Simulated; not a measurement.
**GaN: 9 runs along one coordinate**

System: GaN (I-4m2, 2 atoms in the cell).
Method: DFT r2SCAN, scalar-relativistic, plane waves, PAW, no spin polarisation.

The 9 runs differ only in the geometry, by a strain of the cell at fixed fractional positions. Against run 5, the strain is εzz = η. The structure derives from a Materials Project entry.

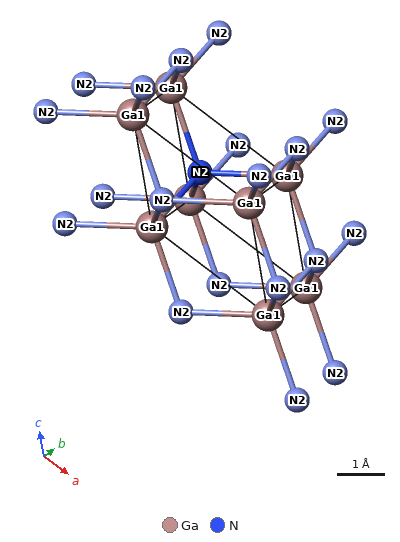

Figure 1. The structure of run 5 (ball-and-stick view of the reduced cell, seen slightly off an axis; neighbours outside the cell are drawn fainter; atoms are numbered from 1 in the order of the input). An atom can appear more than once, as a periodic image.

### Input of run 5
```yaml
crystal:
  lattice:
    - [0.0, 2.2489367673, 2.2826708188]
    - [2.2489367673, 0.0, 2.2826708188]
    - [2.2489367673, 2.2489367673, 0.0]
  atoms:
    - { symbol: Ga, position: [0.0, 0.0, 0.0] }
    - { symbol: "N", position: [0.75, 0.75, 0.75] }
basis:
  ecutwfc: 500
kpoints:
  mp_grid: { grid: [10, 10, 10] }
hamiltonian:
  xc: r2scan
scf:
  occupations: { method: gaussian, width: 0.05 }
output:
  forces: true
  stress: true
  eigenvalues: true
```

Command:
```bash
dft run input.yaml --threads 1 --pin off --max-ram 2560MiB --backend cpu --events-out ev --progress --plain --runs-dir out
```

Lattice vectors (Å) and fractional positions of run 5:
```
   0.000000    2.248937    2.282671
   2.248937    0.000000    2.282671
   2.248937    2.248937    0.000000
Ga  0.000000  0.000000  0.000000
N   0.750000  0.750000  0.750000
```

Run 7 differs from it as follows:
```diff
-    - [0.0, 2.2489367673, 2.2826708188]
-    - [2.2489367673, 0.0, 2.2826708188]
+    - [0.0, 2.2489367673, 2.3501389218]
+    - [2.2489367673, 0.0, 2.3501389218]
```

### Results, with one run withheld

```csv
run,strain parameter η (%),"free energy per atom, from the lowest run given (meV)",pressure (GPa),gap on the mesh (eV)
1,−7.3892,35.22,13.53,2.40
2,−5.9113,18.68,9.81,2.34
3,−4.4335,6.98,6.32,2.28
4,−2.9557,0.04,3.05,2.22
5,0.0000,0.00,−2.85,2.04
6,1.4778,6.68,−5.50,1.92
7,2.9557,?,?,?
8,3.6946,24.77,−9.15,1.73
9,4.4335,32.89,−10.28,1.66
```

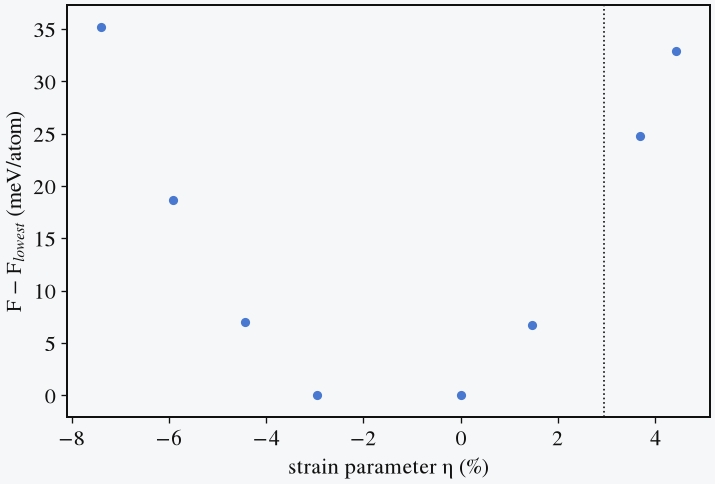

Figure 2. Free energy per atom of the runs given; the dotted line marks run 7.

Fit the runs given and predict run 7.

A cubic polynomial in the coordinate, fitted to the 8 runs given, misses them by at most 0.01 meV per atom. With x = η + 1.3855, it reads F = −2.2378 + 0.18911 x + 1.0374 x² − 0.0055655 x³ (meV per atom). At run 7 it gives 17.68 meV per atom, and the run itself gives 17.69. The fit has its minimum at η = −1.4766 %. The gap on the mesh goes, without turning, from 2.40 eV in run 1 to 1.66 eV in run 9; run 7 has 1.79 eV. These are gaps of this functional on this mesh, which can miss the band edges; they aren't the measured gap.

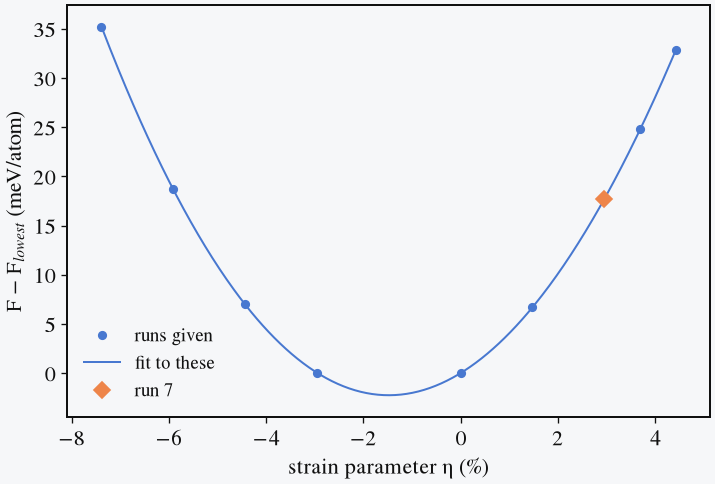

Figure 3. The fit and the withheld run.

### Output, shortened to warnings, some set-up lines, iterations and results (run 7)
```
Basis set: ecut = 500 eV, 601 PW (Γ), exchange–correlation on 96×96×96 points (64 copies of the dense FFT grid, shifted against one another)
Symmetry: 8 space group operations
k-points: 102 of 1000 (time reversal used)
Initial density: superposition of atomic densities (neutral atoms: chi_scale 0, normalization atom), corrected by the library's trained network
[...]
SCF iter   1: F=—  HF=-4176.305474 eV  |F-HF|=—  |Δ(HF+E_count)|=         —  Δρ=1.21e-2  dr2=1.30e-2  dr2_τ=8.20e-2  ethr=1.77e-3  ⟨swp⟩=4.9  Hψ=6853  notcnv=0
SCF iter   2: F=—  HF=-4176.333068 eV  |F-HF|=—  |Δ(HF+E_count)|=   2.76e-2  Δρ=4.44e-3  dr2=2.93e-3  dr2_τ=1.05e-4  ethr=7.25e-5  ⟨swp⟩=2.0  Hψ=3470  notcnv=0
SCF iter   3: F=—  HF=-4176.333159 eV  |F-HF|=—  |Δ(HF+E_count)|=   9.08e-5  Δρ=3.08e-3  dr2=7.52e-4  dr2_τ=6.42e-5  ethr=1.63e-5  ⟨swp⟩=2.0  Hψ=2498  notcnv=0
SCF iter   4: F=—  HF=-4176.333243 eV  |F-HF|=—  |Δ(HF+E_count)|=   8.44e-5  Δρ=7.86e-4  dr2=1.19e-4  dr2_τ=3.39e-5  ethr=4.18e-6  ⟨swp⟩=3.0  Hψ=2244  notcnv=0
SCF iter   5: F=—  HF=-4176.333229 eV  |F-HF|=—  |Δ(HF+E_count)|=   1.42e-5  Δρ=1.43e-4  dr2=4.76e-6  dr2_τ=2.52e-7  ethr=6.59e-7  ⟨swp⟩=2.1  Hψ=1699  notcnv=0
SCF iter   6: F=—  HF=-4176.333229 eV  |F-HF|=—  |Δ(HF+E_count)|=   1.73e-7  Δρ=9.60e-5  dr2=2.16e-6  dr2_τ=1.17e-7  ethr=2.64e-8  ⟨swp⟩=2.0  Hψ=1914  notcnv=0
SCF iter   7: F=—  HF=-4176.333229 eV  |F-HF|=—  |Δ(HF+E_count)|=   3.01e-7  Δρ=4.36e-5  dr2=4.49e-7  dr2_τ=4.58e-9  ethr=1.20e-8  ⟨swp⟩=1.0  Hψ=1333  notcnv=0
SCF iter   8: F=-4176.333229 eV  HF=-4176.333229 eV  |F-HF|=1.22e-8  |Δ(HF+E_count)|=   8.02e-8  Δρ=8.79e-6  dr2=1.93e-8  dr2_τ=1.50e-10  ethr=5.56e-10  ⟨swp⟩=4.8  Hψ=5365  …
SCF 1 converged in 8 iterations: F = -4176.333229 eV  dr2 = 1.93e-8
SCF converged after 8 iterations
Free energy (F): -4176.333229 eV
Harris-Foulkes:  -4176.333229 eV  (|F-HF|=1.22e-8)
Internal energy: -4176.333229 eV  (E = F + TS)
E sigma→0 (E₀):  -4176.333229 eV
Fermi energy:    9.780023 eV
--- Per-component energies (eV) ---
  E_band       = -25.628667
  E_kinetic    = 245.201346
  E_local      = -1982.114217  (includes V_loc(G=0)·N_el)
  E_nonlocal   = 476.250038
  E_hartree    = 911.202498
  E_xc         = -121.052857
  E_vxc        = -142.650261  (∫ρ·V_xc dr)
  E_paw        = -2137.340510  (= ΣΔE_a)
  E_vpaw       = -452.539555  (= ΣTr[D̂ρ^β])
  E_aug_tail   = -0.000025  (compensation charges beyond the density's cutoff)
  E_vtau       = 7.820496  (kinetic-family band-sum trace: ∫τ·v_τ [+ j·A + Jᵃ·Aᵃ] dr)
  E_ewald      = -1567.796867
  E_core_change = -0.682634  (= ΣΔE_core)
  E_smearing   = -0.000000  (= −TS)
  E_closure    = -0.000000  (closes the sum)
  Σ components = -4176.333229   (vs F -4176.333229, Δ=0.00e0)
--- Forces (eV/Å), atoms counted from 1 ---
  atom   1  Ga    -0.00000000    -0.00000000     0.00000000
  atom   2  N      0.00000000     0.00000000    -0.00000000
  max |Σ_I F_I| component: 2.78e-17 eV/Å
--- Stress (GPa, compression-positive) ---
       -5.804525      -0.000000      -0.000000
       -0.000000      -5.804525       0.000000
        0.000000       0.000000     -12.322996
  P = ⅓ Tr σ = -7.9773 GPa (-79.773 kbar)
```

Time and hardware: 9 timed runs behind this (r2SCAN single point; inputs of 2 atoms) took 6.7 to 11 s of wall time each (median 7.4 s), on one thread of Intel Xeon Platinum 8259CL (Skylake/Cascade Lake). The hosts were shared with other jobs. The program was a development build.
